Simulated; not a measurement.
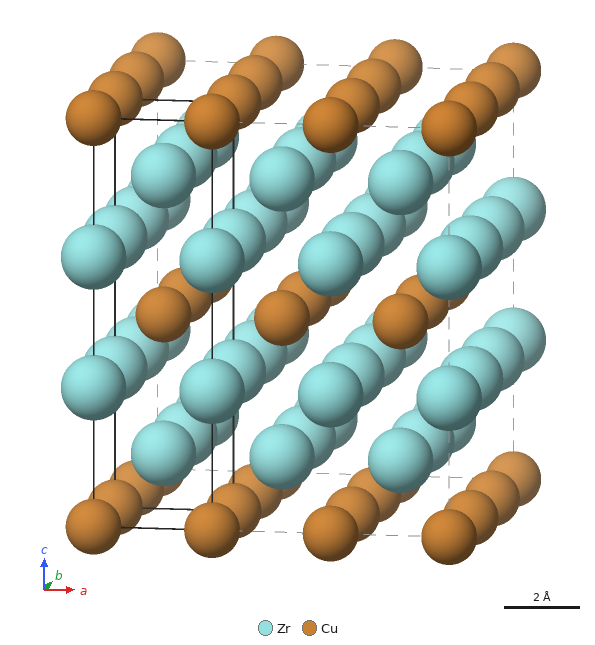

Structure drawing (spheres-only), viewed slightly off an axis. A block of 3×3×1 cells is shown, with one conventional unit cell in solid outline. Cell: a = 3.220 Å, b = 3.220 Å, c = 11.071 Å, α = 90.00°, β = 90.00°, γ = 90.00°.

Explain the picture.

Formula: Zr2Cu. Its lattice is body-centred tetragonal, its space group I4/mmm (No. 139). The cell has 6 atoms, namely 4 Zr, 2 Cu.

The structure comes from a structure as deposited in the Crystallography Open Database. The cell was then strained or its atoms displaced on purpose. A calculation with the program used it as input.

At this level of theory the run's own cell isn't at rest (stretched, at -5 GPa and force components up to 1.1 eV/Å), so its distances can differ from those at equilibrium, the more so the softer the solid.

Time and hardware: the run behind this (3 atoms in its input) needed 33 s (wall time) on one thread of Arm Neoverse V1, with a peak memory of 0.56 GiB. The host was shared with other jobs. The program was a development build.
